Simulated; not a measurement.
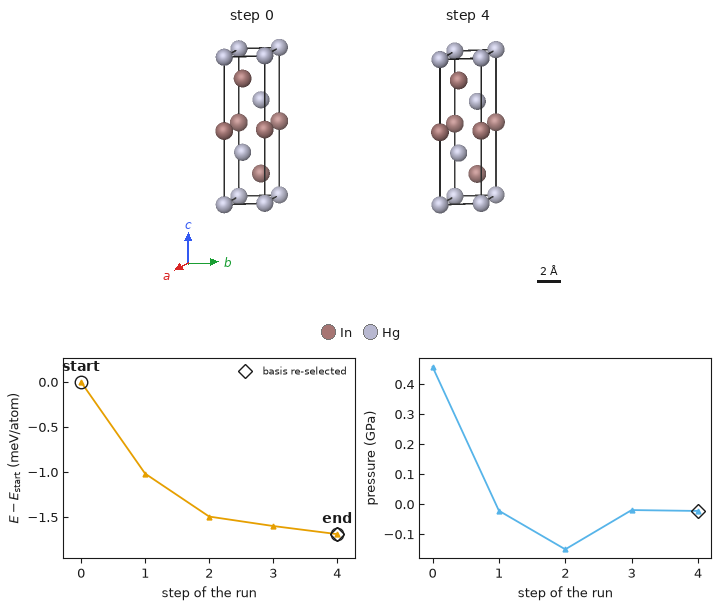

First and last geometry of a relaxation of crystalline InHg (set up in R-3m), with the history of the run. A spheres-only model of the conventional cell (3 times the calculation's cell), seen slightly off an axis. Lengths and directions refer to the drawn axes.

Method: DFT PBEsol, scalar-relativistic, plane waves, PAW. Settings: plane-wave cutoff 420 eV; k-point mesh 15 × 15 × 15; occupations gaussian; smearing width 0.1 eV; no spin polarisation; cell and atoms relaxed; force threshold 0.005 eV/Å; at most 80 steps.

Read the history and describe the run.

Answer. It converged. No atom moves by more than 0.005 Å relative to the cell. The drawn cell changes as follows: a = b 3.572 → 3.628 Å (+1.6 %), c 13.168 → 12.967 Å (−1.5 %); the volume changes by +1.6 %. The space group stays R-3m (No. 166). After 3 accepted moves (4 points after the start) the energy has fallen by 1.7 meV per atom. All forces vanish by symmetry, so only the cell relaxes. Pressure: 0.46 GPa at the start and −0.02 GPa at the end. At 1 point the geometry stayed and the basis and grid were re-selected for the new cell (energy shift of 0.1 meV per atom at most each time).

The PBEsol cell relaxation behind this (2 atoms in its input) took 51 s of wall time on 2 threads of Arm Neoverse V1, with a peak memory of 0.6 GiB. Command: `dft run input.yaml --threads 2 --pin off --max-ram 5632MiB --backend cpu --events-out ev --progress --plain --runs-dir out`. The host was shared, and the program was a development build.
